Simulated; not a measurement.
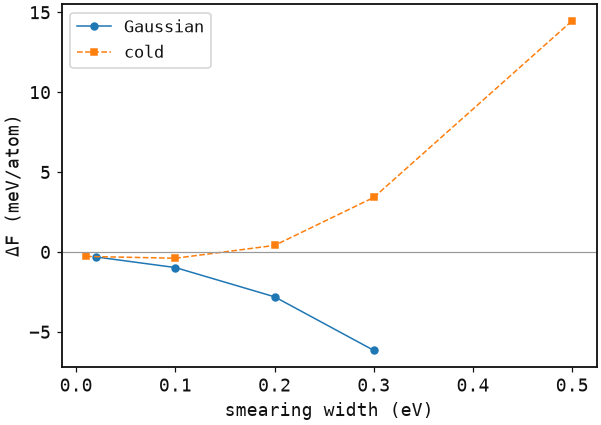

Free energy against smearing width for several smearing schemes.
- system: Al3Ru2 (I4/mmm, 5 atoms in the cell)
- method: unnamed code, DFT PBEsol, scalar-relativistic, plane waves, PAW; cutoff 420 eV, 16×16×16 k-mesh
ΔF is counted from the tetrahedron result.

Question: How far does each scheme shift the free energy at its largest width?

Answer: Gaussian smearing: −6.2 meV/atom at 0.3 eV. Cold smearing: 14 meV/atom at 0.5 eV.

Cost: 10 timed runs behind this (PBEsol single point; inputs of 5 atoms) took 35 to 51 s of wall time each (median 38 s), on one thread of AMD EPYC (Zen 3) or Arm Neoverse V1. The hosts were shared, and the program was a development build.
